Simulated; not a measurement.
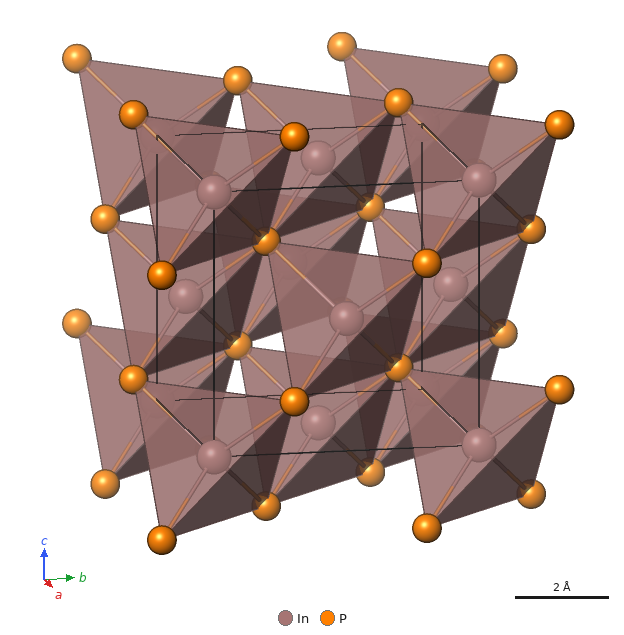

InP, zinc blende type, space group F-43m (No. 216), a = 5.861 Å, b = 5.861 Å, c = 5.861 Å, α = 90.00°, β = 90.00°, γ = 90.00°. Structure drawing (polyhedral), viewed slightly off an axis. Lines trace the edges of the conventional unit cell. A few atoms beyond the faces are included. This one geometry was run with six functionals. The cell is a structure as deposited in the Crystallography Open Database.

Alike in all runs: unnamed code; potentials built-in PAW; cutoff 420 eV; k mesh 5 × 5 × 5 on the run's cell of 2 atoms; occupations fermi-dirac, width 0.05 eV; no spin polarisation; no spin-orbit coupling.

| level | pressure (GPa) | gap (eV) |
| --- | --- | --- |
| revPBE | ? | ? |
| RPBE | 5.2 | 0.85 |
| BLYP | 6.8 | 0.59 |
| LDA | -1.2 | 0.47 |
| PBEsol | 0.6 | 0.61 |
| PBE | 3.4 | 0.71 |

Q: What does revPBE give?

A: Pressure 4.7 GPa; gap 0.81 eV. That is between PBE and RPBE in pressure.

Q: Order the levels by the equilibrium volume that these pressures point to, smallest first.

A: LDA (-1.2 GPa), PBEsol (0.6 GPa), PBE (3.4 GPa), revPBE (4.7 GPa), RPBE (5.2 GPa), BLYP (6.8 GPa). A higher pressure at one volume points to a larger equilibrium volume, as long as the bulk moduli are alike; rows a few tenths of a GPa apart can't be told apart.

Gaps are the least found on the k-mesh or band path.

Caveat: semilocal functionals give gaps below the measured ones.

Wall times with 2 atoms in the input: PBE band structure, 5.8 s; BLYP band structure, 7.8 s; RPBE band structure, 8.7 s; PBEsol band structure, 8.8 s; LDA band structure, 14 s; revPBE band structure, 16 s. They ran on one thread of Intel Xeon at 2.3 GHz. Each time covers all that its run computed. The hosts were shared, and the program was a development build.
